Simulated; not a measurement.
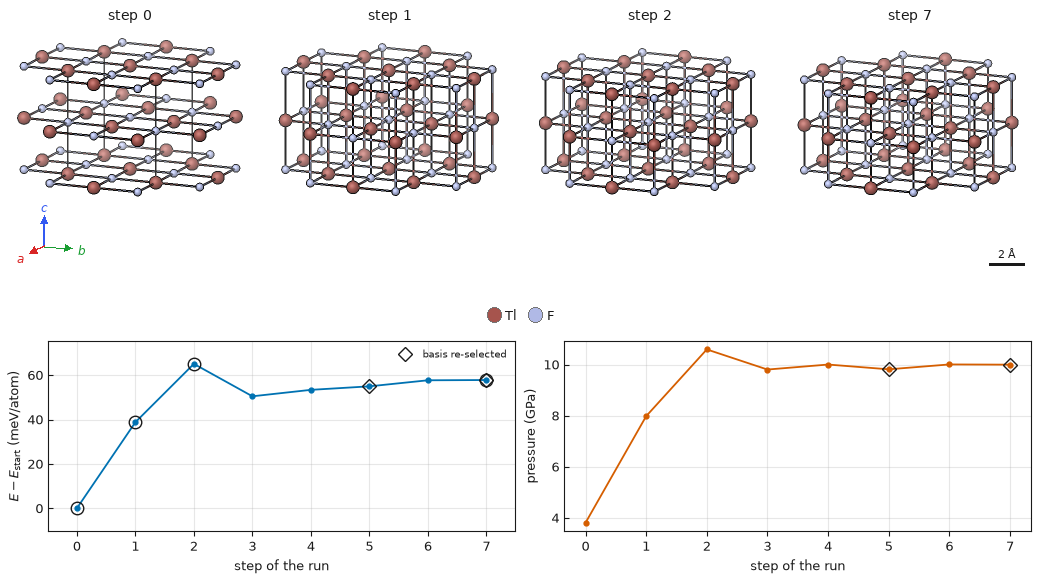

Frames of a relaxation of solid TlF (set up in Fmmm), marked on the history of the run. The picture is a ball-and-stick view of the conventional cell (4 times the calculation's cell), seen slightly off an axis. Lengths and directions refer to the drawn axes.

The run lets cell and atoms move.

Computed with Kohn-Sham DFT of a periodic cell, PBE, built-in PAW.

Input
```yaml
crystal:
  lattice:
    - [0.0, 2.7475, 3.04]
    - [2.59, 0.0, 3.04]
    - [2.59, 2.7475, 0.0]
  atoms:
    - { symbol: Tl, position: [0.0, 0.0, 0.0] }
    - { symbol: F, position: [0.5, 0.5, 0.5] }
hamiltonian:
  xc: pbe
  pseudopotentials: { kind: paw }
kpoints:
  mp_grid: { grid: [8, 8, 8] }
scf:
  occupations: { method: fermi_dirac, width: 0.05 }
output:
  forces: true
  stress: true
  eigenvalues: true
relax:
  f_tol: 0.01
  max_steps: 40
  cell: { stress_tol: 0.05, p_target: 10.0 }
```

Command:
```bash
dft run input.yaml --threads 2 --pin off --max-ram 5632MiB --backend cpu --events-out ev --progress --plain --runs-dir out
```

Describe the path.

No atom moves by more than 0.005 Å relative to the cell. The volume changes by −12.9 %, with a 5.180 → 5.321 Å (+2.7 %), b 5.495 → 5.322 Å (−3.1 %), c 6.080 → 5.322 Å (−12.5 %). Some distances before and after: F–Tl 3.040 → 2.661 Å, F–Tl 2.748 → 2.661 Å, F–Tl 2.590 → 2.661 Å. The space group (tolerance 0.01 Å) goes from Fmmm (No. 69) to Fm-3m (No. 225). Over 5 accepted moves (7 points after the start) the energy rises by 57.8 meV per atom. With the target pressure of 10 GPa, the enthalpy E + pV changes by −116 meV per atom. All forces vanish by symmetry, so only the cell relaxes. The pressure goes from 3.81 to 10.00 GPa. The SCF was repeated twice at an unchanged geometry on a basis and grid sized afresh for the cell, which shifted the energy by 1.6 meV per atom at most. The run took 13 s on 2 threads of Intel(R) Xeon(R) Platinum 8259CL CPU @ 2.50GHz (Skylake/Cascade Lake), with other jobs on the host, peak memory 0.43 GiB. From step 0 to 1: volume −8.4 %, energy +38.8 meV per atom. From step 1 to 2: volume −5.0 %, energy +26.3 meV per atom. From step 2 to 7: energy −7.3 meV per atom.
